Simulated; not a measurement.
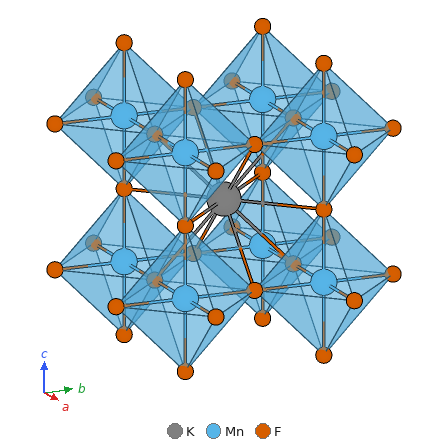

System: KMnF₃, space group Pm-3m (No. 221). The picture shows the conventional cell.

Starting cell:
```xyz
5
Lattice="4.1814 0.0000 0.0000 0.0000 4.1814 0.0000 0.0000 0.0000 4.1814" Properties=species:S:1:pos:R:3 pbc="T T T"
K     2.0907    2.0907    2.0907
Mn    0.0000    0.0000    0.0000
F     2.0907    0.0000    0.0000
F     0.0000    2.0907    0.0000
F     0.0000    0.0000    2.0907
```

Input of one of the runs behind the figure:
```
crystal:
  lattice:
    - [4.1391623315, 0.0, 0.0]
    - [0.0, 4.1391623315, 0.0]
    - [0.0, 0.0, 4.1391623315]
  atoms:
    - { symbol: K, position: [0.5, 0.5, 0.5] }
    - { symbol: Mn, position: [0.0, 0.0, 0.0], spin: 4.56 }
    - { symbol: F, position: [0.5, 0.0, 0.0] }
    - { symbol: F, position: [0.0, 0.5, 0.0] }
    - { symbol: F, position: [0.0, 0.0, 0.5] }
basis:
  ecutwfc: 420
kpoints:
  mp_grid: { grid: [6, 6, 6] }
hamiltonian:
  xc: pbesol
scf:
  occupations: { method: gaussian, width: 0.02 }
output:
  forces: true
  stress: true
  eigenvalues: true
  populations: true
magnetization:
  spin_polarized: true
```

Command:
```bash
dft run input.yaml --threads 2 --pin off --max-ram 5120MiB --backend cpu --events-out ev --progress --plain --runs-dir out
```

Method: third-order Birch-Murnaghan fit to density functional energies at scaled volumes of the given relaxed cell, shape and atoms relaxed at each volume (as far as symmetry leaves them free); energies count from the fitted minimum; plane waves with PAW datasets, Γ-centred k mesh. Level: PBEsol, collinear spin. The state reached is ferromagnetic.

wave cutoff 420 eV; k mesh 6×6×6; occupations Gaussian; smearing width 0.02 eV.

What does the calculation give for the energy above the minimum and pressure against volume? The volume takes the values 12.867, 13.306, 13.744, 14.183, 14.622, 15.060, 15.499, 16.084 Å³/atom.

A third-order Birch–Murnaghan fit gives V0 = 14.61 Å³/atom, B0 = 69.5 GPa and B′ = 4.7. The energy above the minimum is 57.5 meV/atom at volume 12.867 Å³/atom and 26.8 meV/atom at 16.084 Å³/atom; the lowest computed point is at volume 14.622 Å³/atom (0.0 meV/atom), and no other minimum shows. The pressure falls from 11.89 GPa at volume 12.867 Å³/atom to −5.32 GPa at 16.084 Å³/atom, and changes sign near 14.61 Å³/atom.

```
volume (Å³/atom)  energy above the minimum (meV/atom)  pressure (GPa)
          12.867                                 57.5           11.89
          13.306                                 30.2            8.10
          13.744                                 12.6            4.91
          14.183                                  2.9            2.23
          14.622                                  0.0           -0.04
          15.060                                  2.8           -1.95
          15.499                                 10.4           -3.56
          16.084                                 26.8           -5.32
```

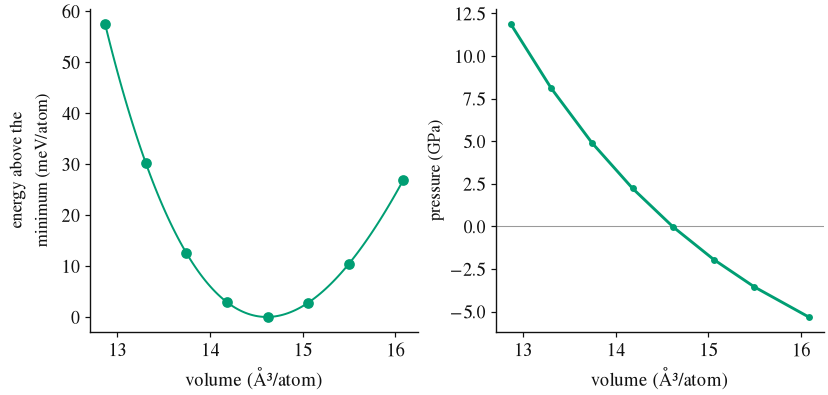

Caveats: another magnetic order may lie lower.

Wall time of the runs with 5 atoms in the input, where recorded: PBEsol single point (4 runs), 5.3 to 5.8 s each; PBEsol cell relaxation, 14 s. They ran on 2 threads of Arm Neoverse V1. The times give a sense of scale, and aren't a controlled comparison. The hosts were shared, so the times are rough. The program was a development build.
